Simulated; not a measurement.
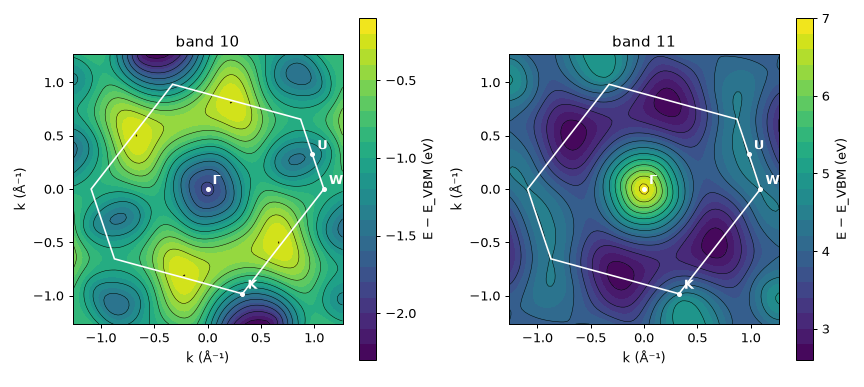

Two bands of TlCl in space group Fm-3m over the plane through Γ, W and U: the highest mostly filled and the lowest mostly empty one.

All numbers here come from DFT PBE, scalar-relativistic, plane waves, PAW; levels and slopes on a dense k mesh at the converged density. No spin polarisation. Mesh 32×32×32, interpolated with the band slopes. The geometry was not relaxed. The cell comes from a database of computed structures, not from a measurement.

Question: Give both levels and their distance at the named points.

Answer:
```json
{"point": "Γ", "lower band (eV)": "−1.84", "upper band (eV)": "6.91", "distance (eV)": "8.75"}
{"point": "W", "lower band (eV)": "−0.93", "upper band (eV)": "4.41", "distance (eV)": "5.34"}
{"point": "K", "lower band (eV)": "−1.34", "upper band (eV)": "4.38", "distance (eV)": "5.72"}
{"point": "U", "lower band (eV)": "−1.34", "upper band (eV)": "4.38", "distance (eV)": "5.72"}
```

Question: Where are the band edges of the whole zone?

Answer: The valence band has four equivalent maxima at L, principal masses 0.45, 0.48 and 0.48 mₑ; the conduction band has four equivalent minima at L, principal masses 0.29, 0.39 and 0.39 mₑ. The gap is direct, 2.42 eV at this level of theory (semilocal functionals give gaps that are too small, and can reorder valleys that lie close).

Spin-orbit coupling, left out here, can change the gap, its kind, the place of the band edges and the masses, since the compound holds Tl.

Time and hardware: the run behind this (2 atoms in its input) took 38 s of wall time on one thread of Arm Neoverse V1, with a peak memory of 0.69 GiB. Command: `dft run input.yaml --threads 1 --pin off --max-ram 3072MiB --backend cpu --events-out ev --progress --plain --runs-dir out`. The host was shared, and the program was a development build.
